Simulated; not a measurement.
Consider CoPdO$_{2}$.

```yaml
crystal:
  lattice:
    - [2.82026, 0.00000, 0.00000]
    - [-1.41013, 2.44242, 0.00000]
    - [0.00000, 0.00000, 17.63636]
  atoms:
    - { symbol: Co, position: [0.33333, 0.66667, 0.16667] }
    - { symbol: Co, position: [0.00000, 0.00000, 0.50000] }
    - { symbol: Co, position: [0.66667, 0.33333, 0.83333] }
    - { symbol: Pd, position: [0.00000, 0.00000, 0.00000] }
    - { symbol: Pd, position: [0.66667, 0.33333, 0.33333] }
    - { symbol: Pd, position: [0.33333, 0.66667, 0.66667] }
    - { symbol: O, position: [0.00000, 0.00000, 0.11264] }
    - { symbol: O, position: [0.66667, 0.33333, 0.44597] }
    - { symbol: O, position: [0.33333, 0.66667, 0.77930] }
    - { symbol: O, position: [0.66667, 0.33333, 0.22070] }
    - { symbol: O, position: [0.33333, 0.66667, 0.55403] }
    - { symbol: O, position: [0.00000, 0.00000, 0.88736] }
```

Space group R-3m; computed without spin polarisation.

These are results of an electronic-structure code, DFT PBEsol, scalar-relativistic, plane waves, PAW, not measurements.

> What will maps of the valence pseudo-density and electron localisation function show?

Pd–O (1.99 Å): the density is about 0.81 e/Å³ at the midpoint; the ELF peaks at about 0.85 in the valence shell of O, 0.6 Å from its nucleus, and is about 0.15 at the midpoint: no shared electron pair shows on this line.

> Metal or insulator at this level of theory?

It has no gap at the Fermi level in this calculation; for some compounds with open d or f shells that is a failure of the functional, or of the magnetic order tried, and not a property.

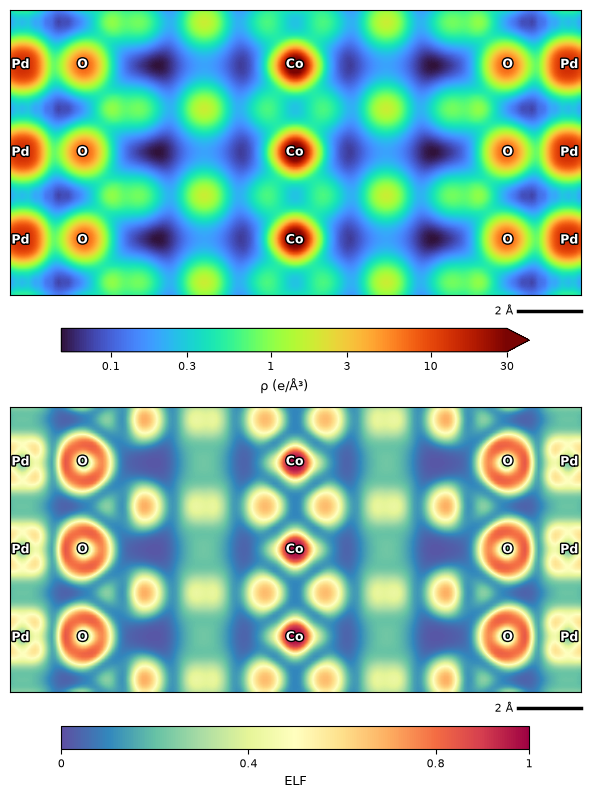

Computed valence pseudo-density and electron localisation function on the (11̄0) plane of the conventional cell, in this order. Atoms just off the plane (Co, 0.8 Å away, Pd, 0.8 Å away and O, 0.8 Å away) can leave unmarked features too.

In a PAW calculation such maps are meaningful between the atoms, not at the nuclei.

Timing: the run behind this (4 atoms in its input) took 5.4 min of wall time on one thread of AMD EPYC 7R43 (Zen 3), with a peak memory of 0.85 GiB. Launch command: `dft run input.yaml --threads 1 --pin off --max-ram 2560MiB --backend cpu --events-out ev --progress --plain --runs-dir out`. The host was shared with other jobs. The program was a development build.
